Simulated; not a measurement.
# MnO2 (Pmmn): relaxation of cell and atoms with r2SCAN

Aim: the relaxation of cell and atoms of MnO2 with r2SCAN.

All numbers are computed with an electronic-structure code; they aren't measurements. Logs are shortened: lines on timing, memory, paths and dates and some standing lists are left out, and cuts for length are marked.

### Step 1. Starting point

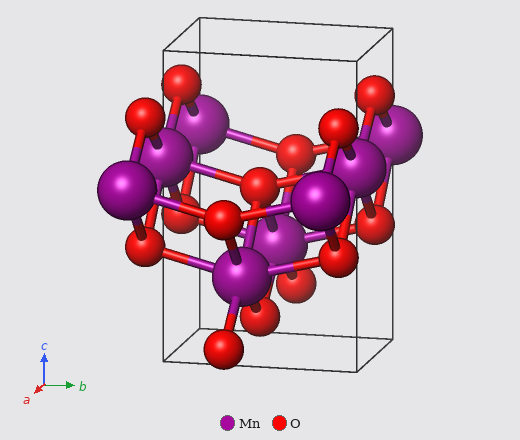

The structure, seen slightly off an axis (manganese purple, oxygen red).

Measurements of this composition are mostly on another form, of space group No. 136.

### Step 2. Relaxation of cell and atoms, r2SCAN, collinear spin, ferromagnetic start

input.yaml reads:

```yaml
crystal:
  lattice:
    - [2.904158, 0.0, 0.0]
    - [0.0, 3.84481, 0.0]
    - [0.0, 0.0, 6.164264]
  atoms:
    - { symbol: Mn, position: [0.5, 0.5, 0.3433015], spin: 4.0 }
    - { symbol: Mn, position: [0.0, 0.0, 0.6566985], spin: 4.0 }
    - { symbol: O, position: [0.5, 0.0, 0.8375675] }
    - { symbol: O, position: [0.0, 0.5, 0.1624325] }
    - { symbol: O, position: [0.5, 0.0, 0.4217995] }
    - { symbol: O, position: [0.0, 0.5, 0.5782005] }
hamiltonian:
  xc: r2scan
  pseudopotentials: { kind: paw }
magnetization:
  spin_polarized: true
kpoints:
  mp_grid: { grid: [9, 7, 5] }
scf:
  occupations: { method: fermi_dirac, width: 0.05 }
output:
  forces: true
  stress: true
  eigenvalues: true
relax:
  f_tol: 0.01
  max_steps: 40
  cell: { stress_tol: 0.05 }
```

Potentials or basis: built-in PAW.

Run with:

```bash
dft run input.yaml --threads 2 --pin off --max-ram 5632MiB --backend cpu --events-out ev --progress --plain --runs-dir out
```

Output:

```text
Warning: RAYON_NUM_THREADS=2 ignored (pool sized by the plan → 2); use --threads N
Engine: dft, x86_64-unknown-linux-gnu
Pseudopotentials: kind: paw
Pseudopotential: Mn, paw, valence charge 15, recommended cutoff 500 eV (meta_gga), Mn.paw
Pseudopotential: O, paw, valence charge 6, recommended cutoff 500 eV (meta_gga), O.paw
Functional definition: r2SCAN
  parameter k0 = 0.174
  parameter k1 = 0.065
  parameter a1 = 4.9479
  exchange = r2scan_x(k0 = k0, k1 = k1, a1 = a1)
  correlation = r2scan_c
Crystal: 6 atoms, lattice volume = 68.830 Å³
Basis set: ecut = 500 eV, 1731 PW (Γ), exchange–correlation on 96×120×180 points (64 copies of the dense FFT grid, shifted against one another)
Bands: 38, of which v1, the nominal top of the filled ones, is band 27 counted from 1 (26 counted from 0)
Symmetry: 8 space group operations
Space group: Pmmn (ITA 59), of the structure as read, at distance tolerance 4.1e-5 Å
Magnetic group: BNS 59.405 (UNI 503), of the structure as read, at distance tolerance 4.1e-5 Å
k-points: 60 of 315
Non-local potential: Mn, projectors of the file, l = 0: 3, l = 1: 2, l = 2: 3, l = 3: 1
Non-local potential: O, projectors of the file, l = 0: 2, l = 1: 2, l = 2: 1
PAW form: soft (Blöchl's): semilocal exchange-correlation on the pseudo side does not see the compensation charge
PAW frozen core: Mn, regenerated for the run's functional (the file was generated under x = pbe(κ = 0.804, μ = 0.2195149727645171), c = pbe(β = 0.06672455060314922))
PAW frozen core: O, regenerated for the run's functional (the file was generated under x = pbe(κ = 0.804, μ = 0.2195149727645171), c = pbe(β = 0.06672455060314922))
PAW one-centre angular grid: Mn, 590 points (default); XC on 160 Gauss nodes
PAW one-centre angular grid: O, 302 points (default); XC on 160 Gauss nodes
Initial density: superposition of atomic densities (chi_scale 0.1, normalization cell, long waves kept (reshape's long-wave potential 0.46 eV rms))
Starting moments: Σ|m| = 8 μB on 2 of 6 sites
Initial wavefunctions: pseudopotential atomic-orbital guess
Functional: x = r2scan, c = r2scan; τ floored in thin density (d = 2e-4 eV/Å³)
SCF iter   1: F=—  HF=-10081.241801 eV  |F-HF|=—  |Δ(HF+E_count)|=         —  Δρ=8.32e-2 (↑8.32e-2 ↓5.31e-2)  dr2=1.37e1  dr2_τ=1.27e-1  dr2_m=7.26e-1  M=6.000 μB ∫|m|=8.004 μB  β_m=1.00  ethr=3.10e-3  ⟨swp⟩=6.3  Hψ=18279  notcnv=0
Mixer restart at iter 1: flushing history
preconditioner: auto → Kerker (q_TF=auto, 2.620 Å⁻¹)  [metal: Δε(μ)=0.013 eV  Ē_g=13.038 eV  σ=0.050 eV  W_gap=0.06  n_scr=20 (ndim 8)  ℏωp=27.6 eV  f_vac=0.089  D(μ)=2.49/eV (n_scr^D=16)]
spin=Collinear: Kerker preconditioning applied to the charge; magnetization (m = ρ↑ − ρ↓) channel mixes plain (no charge-response kernel on spin).
SCF iter   2: F=—  HF=-10082.030064 eV  |F-HF|=—  |Δ(HF+E_count)|=   7.88e-1  Δρ=3.04e-2 (↑2.48e-2 ↓3.04e-2)  dr2=2.74e0  dr2_τ=5.07e-2  dr2_m=7.91e-2  M=6.000 μB ∫|m|=7.691 μB  β_m=1.00  ethr=3.10e-3  ⟨swp⟩=3.1  Hψ=10130  notcnv=0  defer=278  κ⁻¹=1.0e0(r=1)
SCF iter   3: F=—  HF=-10082.312857 eV  |F-HF|=—  |Δ(HF+E_count)|=   2.83e-1  Δρ=1.97e-2 (↑1.97e-2 ↓1.75e-2)  dr2=1.11e0  dr2_τ=9.71e-3  dr2_m=3.70e-2  M=6.000 μB ∫|m|=7.362 μB  β_m=1.00  ethr=3.10e-3  ⟨swp⟩=2.0  Hψ=5962  notcnv=0  defer=316  κ⁻¹=3.1e-2(r=2)
SCF iter   4: F=—  HF=-10082.442628 eV  |F-HF|=—  |Δ(HF+E_count)|=   1.30e-1  Δρ=1.01e-2 (↑9.08e-3 ↓1.01e-2)  dr2=5.11e-1  dr2_τ=3.14e-3  dr2_m=2.26e-3  M=6.000 μB ∫|m|=7.045 μB  β_m=1.00  ethr=2.05e-3  ⟨swp⟩=3.2  Hψ=8356  notcnv=0  defer=336  κ⁻¹=8.4e-3(r=3)
SCF iter   5: F=—  HF=-10082.522234 eV  |F-HF|=—  |Δ(HF+E_count)|=   7.96e-2  Δρ=7.06e-3 (↑7.06e-3 ↓6.60e-3)  dr2=2.28e-1  dr2_τ=1.86e-3  dr2_m=1.48e-3  M=6.000 μB ∫|m|=6.789 μB  β_m=1.00  ethr=9.47e-4  ⟨swp⟩=3.5  Hψ=9103  notcnv=0  defer=369  κ⁻¹=2.6e-3(r=4)
[... 123 lines left out ...]
relax step   7: F+E_penalty+E_count = -10082.83796932 eV  Δ(F+E_penalty+E_count) = +4.892e-3 eV  max|allowed force component| = 4.708e-3 eV/Å  Δτ_max = 0.0000 Å  P = +0.035 GPa  Ω = 63.464 Å³  stress off target by 4.07e-2 GPa  SCF on the basis re-selected at this cell (its energy is not comparable with the rows above)  (12 SCF iters)
basis re-selected at this cell: Δ(F+E_penalty+E_count) = +4.892e-3 eV, ΔP = +0.032 GPa vs the last step (what re-selecting the basis moved, of the pressure what is left beyond the Pulay correction that the steps carried, after the strain that the cell walked since its last selection, with what the two solves' SCF thresholds leave and, on support functions, any second-order correction that the steps lacked; it is no measure of the basis error at this ecutwfc). This SCF's stress stands 4.07e-2 GPa from its target on what of the cell is left free (relax.cell.stress_tol is 5.00e-2 GPa) and its largest allowed force component is 4.71e-3 eV/Å (relax.f_tol is 1.00e-2 eV/Å): within both
an SCF from antiferromagnetic starting moments (-4.00, 4.00, 0.00, 0.00, 0.00, 0.00 Bohr magnetons, atom by atom) was not made, so that it is not known whether that order lies lower: the deck asks for what bars it, or types moments that do (magnetization.spin_polarized, in the input reference, names some of the keys), or the run goes by scf.lower_state_search: light, the default, which as a rule tries one only behind a close that has lost an order of both signs, or on which an open d or half-filled 4f shell of a PAW file has lost a moment that was set nearer to Hund's than to what is left; or, under a Hubbard U, one that names an f shell that the input leaves bare beside given moments, or a larger moment for a shell of low spin that is given one. standard, with a start from the atoms, tries one behind each close (in a relaxation, ahead of its steps or at their end). To set out from that order, type those moments (crystal.atoms[].spin; where shells were raised to Hund's moment, beside crystal.symmetry.detect: false) under scf.lower_state_search: light. The bands of the close that named these starting moments, or of the one ahead of a search that led to it (under cold or Methfessel-Paxton smearing those of the Gaussian ahead of it) read a cost of +10.57 meV for the turn to them, carried on from a small turn (+10.57 by the pairs of d shells alone)
SCF converged after 12 iterations
Stability not checked: this state was not tested for a lower state beside it, because the mixer in use, unlike msr1, does not test its closes by its own steps (another_mixer; see scf.mixing.algorithm and scf.lower_state_search)
Magnetization: 6.0000 μB (30.0000 up, 24.0000 down)
Absolute magnetization: 6.2692 μB (∫|ρ↑−ρ↓|, with the PAW one-centre terms)
Spin contamination: 0.0907 ħ² per cell (⟨S²⟩ above its minimum at these occupations)
Per-site moments (μB) at R_I (Å): [(2.4044273208270086, 0.735586213276143), (2.404427320827009, 0.7355862132761434), (0.12578460612869255, 0.7355862132761434), (0.1257846061286926, 0.735586213276143), (0.01353425589208968, 0.7966004223055233), (0.013534255892089314, 0.7966004223055233)]
Free energy (F): -10082.837969 eV
Harris-Foulkes:  -10082.837969 eV  (|F-HF|=0.00e0)
Internal energy: -10082.836989 eV  (E = F + TS)
E sigma→0 (E₀):  -10082.837479 eV
Entropy (-TS):   -0.000980 eV (-0.163 meV/atom)
Fermi energy:    8.523754 eV
--- Per-component energies (eV) ---
  E_band       = -767.210337
  E_kinetic    = 1302.377179
  E_local      = -7057.392312  (includes V_loc(G=0)·N_el)
  E_nonlocal   = 668.182345
  E_hartree    = 2884.916323
  E_xc         = -511.748129
  E_vxc        = -743.625008  (∫ρ·V_xc dr)
  E_paw        = -3249.716095  (= ΣΔE_a)
  E_vpaw       = -755.645489  (= ΣTr[D̂ρ^β])
  E_aug_tail   = 0.004073  (compensation charges beyond the density's cutoff)
  E_vtau       = 49.056060  (kinetic-family band-sum trace: ∫τ·v_τ [+ j·A + Jᵃ·Aᵃ] dr)
  E_ewald      = -4118.766522
  E_core_change = -0.693850  (= ΣΔE_core)
  E_smearing   = -0.000980  (= −TS)
  E_closure    = -0.000000  (closes the sum)
  Σ components = -10082.837969   (vs F -10082.837969, Δ=0.00e0)
--- Forces (eV/Å), atoms counted from 1 ---
  atom   1  Mn     0.00000000     0.00000000    -0.00470788
  atom   2  Mn    -0.00000000    -0.00000000     0.00470788
  atom   3  O      0.00000000    -0.00000000    -0.00164677
  atom   4  O      0.00000000     0.00000000     0.00164677
  atom   5  O     -0.00000000     0.00000000    -0.00066874
  atom   6  O      0.00000000    -0.00000000     0.00066874
  max |Σ_I F_I| component: 9.76e-19 eV/Å
--- Stress (GPa, compression-positive) ---
        0.035798      -0.000000       0.000000
       -0.000000       0.040671       0.000000
        0.000000       0.000000       0.028193
  P = ⅓ Tr σ = 0.0349 GPa (0.349 kbar)
--- Band table (eV; the first three rows and the last of 120) ---
  k-point 0 ↑: bands = ["-76.9780", "-76.9700", "-44.4874", "-44.4521", "-44.4442", "-44.4036", "-44.3396", "-44.3237", "-13.0629", "-11.2367", "-10.5595", "-10.5589", "0.6441", "1.5289", "1.6498", "2.2619", "2.8460", "3.7741", "4.1072", "4.1960", "4.8235", "4.8934", "5.1377", "5.1531", "5.1835", "6.4636", "6.9193", "7.2616", "8.0298", "8.2498", "9.3185", "9.4346", "11.2100", "11.5416", "15.6825", "19.1625", "20.4014", "22.1116"]
  k-point 1 ↑: bands = ["-76.9780", "-76.9700", "-44.4874", "-44.4521", "-44.4442", "-44.4036", "-44.3396", "-44.3237", "-13.0527", "-11.2365", "-10.7366", "-10.3943", "0.6441", "1.4524", "1.8078", "2.2744", "2.8189", "3.7754", "3.9605", "4.3868", "4.8238", "4.9244", "5.0410", "5.1033", "5.1832", "6.4532", "6.8375", "7.3330", "7.9091", "8.3623", "9.1708", "9.5442", "11.1447", "11.5973", "16.0062", "18.7666", "20.6043", "22.1462"]
  k-point 2 ↑: bands = ["-76.9780", "-76.9700", "-44.4874", "-44.4521", "-44.4441", "-44.4037", "-44.3396", "-44.3238", "-13.0356", "-11.2363", "-10.8533", "-10.2981", "0.6442", "1.4217", "1.9719", "2.2971", "2.7734", "3.8029", "3.8599", "4.5826", "4.8242", "4.8294", "4.9747", "5.0242", "5.1827", "6.4355", "6.7646", "7.3846", "7.7894", "8.4686", "9.0514", "9.6150", "11.0639", "11.6627", "16.8298", "17.8573", "21.0995", "21.9189"]
  k-point 59 ↓: bands = ["-72.9590", "-72.9586", "-40.7463", "-40.7455", "-40.3509", "-40.3492", "-40.2828", "-40.2807", "-11.3881", "-11.3153", "-10.0555", "-10.0435", "0.9697", "1.0784", "3.0254", "3.1533", "3.4060", "3.6885", "4.0063", "4.3757", "5.6180", "5.6348", "6.4743", "6.5037", "9.7733", "9.7909", "10.4074", "10.4325", "11.1862", "11.2258", "11.7802", "11.8741", "12.3448", "12.4505", "21.2994", "21.5297", "22.4731", "23.1820"]
--- Relaxed structure (6 steps of the walk, 6 accepted, 1 SCFs on fresh bases) ---
  F+E_penalty+E_count = -10082.83796932 eV   max|allowed force component| = 4.708e-3 eV/Å   (the final SCF, on the basis selected at the relaxed cell)
  cell:  # Å, volume = 63.4644 Å³
    - [2.8183280303542992, -3.0398756033985607e-33, 9.094080618070417e-18]
    - [-4.42538200287796e-33, 3.7538776707853403, 2.6876964965419296e-33]
    - [1.930277683482415e-17, 4.3090999962441686e-33, 5.998715771576657]
  atoms:
    - { symbol: Mn, position: [0.5, 0.5000000000000001, 0.34166326441106215] }
    - { symbol: Mn, position: [-1.9302678634199307e-19, 7.226768501391921e-35, 0.6583367355889379] }
    - { symbol: O, position: [0.5, 9.144340648873179e-34, 0.8405080964060241] }
    - { symbol: O, position: [3.4647878364770156e-19, 0.5000000000000001, 0.15949190359397616] }
    - { symbol: O, position: [0.5, -8.426881682128486e-35, 0.4174075604556288] }
    - { symbol: O, position: [-5.174847755614174e-19, 0.5000000000000001, 0.5825924395443713] }
```

Wall time 95 s (2 threads of Intel Xeon 6975P-C (Granite Rapids), shared host); peak memory 0.75 GiB.

What came out:

```
Free energy                            : -10082.8380 eV
Relaxed volume                         : 10.58 Å³/atom
Relaxed cell                           : a = 2.818 Å, b = 3.754 Å, c = 5.999 Å, α = 90.00°, β = 90.00°, γ = 90.00°
Space group after relaxing (to 0.05 Å) : Pmmn (No. 59)
Energy gained by relaxing              : 35.1 meV/atom
Ionic steps                            : 7
Pressure after relaxing                : 0.0 GPa
Largest force after relaxing           : 0.005 eV/Å
Band gap on the k mesh                 : 0.14 eV, indirect (least direct gap 0.58 eV)
Net moment                             : 6.00 μB per cell
Absolute moment                        : 6.27 μB per cell
Site moments                           : Mn +2.40; O +0.13, +0.01 μB
```

Forces in eV/Å, atoms in the order of the input:
```
Mn   0.000  0.000 -0.005
Mn   0.000  0.000  0.005
O    0.000  0.000 -0.002
O    0.000  0.000  0.002
O    0.000  0.000 -0.001
O    0.000  0.000  0.001
```

The path:
```
step  energy change (eV)  largest force (eV/Å)  volume (Å³)
   1              0.0000                1.0570        68.83
   2             -0.1699                0.6514        65.24
   3             -0.2140                0.0775        62.72
   4             -0.2152                0.0238        63.44
   5             -0.2153                0.0067        63.43
   6             -0.2153                0.0057        63.46
   7             -0.2104                0.0047        63.46
```

Final structure:
```
CELL_PARAMETERS angstrom
2.81833 0.00000 0.00000
0.00000 3.75388 0.00000
0.00000 0.00000 5.99872
ATOMIC_POSITIONS crystal
Mn 0.50000 0.50000 0.34166
Mn 0.00000 0.00000 0.65834
O 0.50000 0.00000 0.84051
O 0.00000 0.50000 0.15949
O 0.50000 0.00000 0.41741
O 0.00000 0.50000 0.58259
```

Levels at points of the mesh, in eV from the valence-band top:
Spin up:
```
           k point  band 28  band 29  band 30  band 31  band 32  band 33
(0.00, 0.00, 0.00)    -1.21    -0.44    -0.22     0.85     0.97     2.74
```
Spin down:
| k point | band 20 | band 21 | band 22 | band 23 | band 24 | band 25 | band 26 | band 27 | band 28 | band 29 |
| --- | --- | --- | --- | --- | --- | --- | --- | --- | --- | --- |
| (0.00, 0.00, 0.00) | -3.16 | -2.78 | -2.37 | -2.13 | -1.83 | 1.06 | 1.61 | 1.68 | 1.88 | 2.68 |

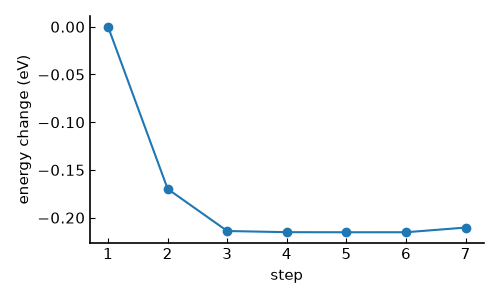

Energy along the run.

Caveat: the magnetic or orbital state may not be the lowest; odd divisions of the mesh miss points on the zone boundary, where band edges often lie, so the gap on the mesh can be too wide; the plane-wave basis is chosen anew once the cell has moved, so the energies of steps on either side of that aren't comparable; only a ferromagnetic start was run, and an antiferromagnetic order may lie lower in energy; the PAW data sets come from PBE, with cores solved anew for the run's functional, which leaves a small shift of forces and pressure. A k mesh can miss the band edges.
